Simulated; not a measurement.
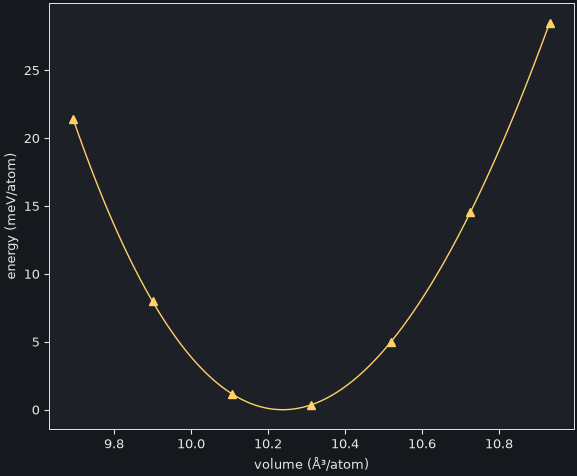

Plotted: energy against volume.

How it was computed, with an electronic-structure code: plane-wave DFT, no spin polarisation; energies at scaled volumes of the given cell, shape and fractions fixed, counted from the fit's minimum, third-order Birch-Murnaghan fit. Level: BLYP with D3(BJ).

**For which of these solids was it computed?**
A. SiC, P6_3mc (No. 186)
B. SnSe, Fm-3m (No. 225)
C. SnO₂, P4_2/mnm (No. 136)

A, SiC: energy from 0.36 meV/atom to 28.48 meV/atom, V0 10.24 Å³/atom, B0 217 GPa. The others give: SnSe, energy from −0.04 meV/atom to 15.89 meV/atom, V0 27.18 Å³/atom, B0 49.5 GPa; SnO₂, energy from 0.55 meV/atom to 95.61 meV/atom, V0 12.51 Å³/atom, B0 183 GPa.

For SiC, limits of the calculation: the functional was run on potentials made for another functional; the atomic fractions, and in a volume scan the shape, are frozen while scaling, which makes layered, chain and framework solids too stiff.

For SnO₂, limits of the calculation: the functional was run on potentials made for another functional; the atomic fractions, and in a volume scan the shape, are frozen while scaling, which makes layered, chain and framework solids too stiff.

For SnSe, limits of the calculation: the functional was run on potentials made for another functional.

Run times: 3 timed runs behind this (BLYP+D3(BJ) equation of state; inputs of 2 to 8 atoms) took 12 to 26 s of wall time each, on 2 threads of various Arm Neoverse and Intel Xeon processors. The hosts were shared, and the program was a development build.
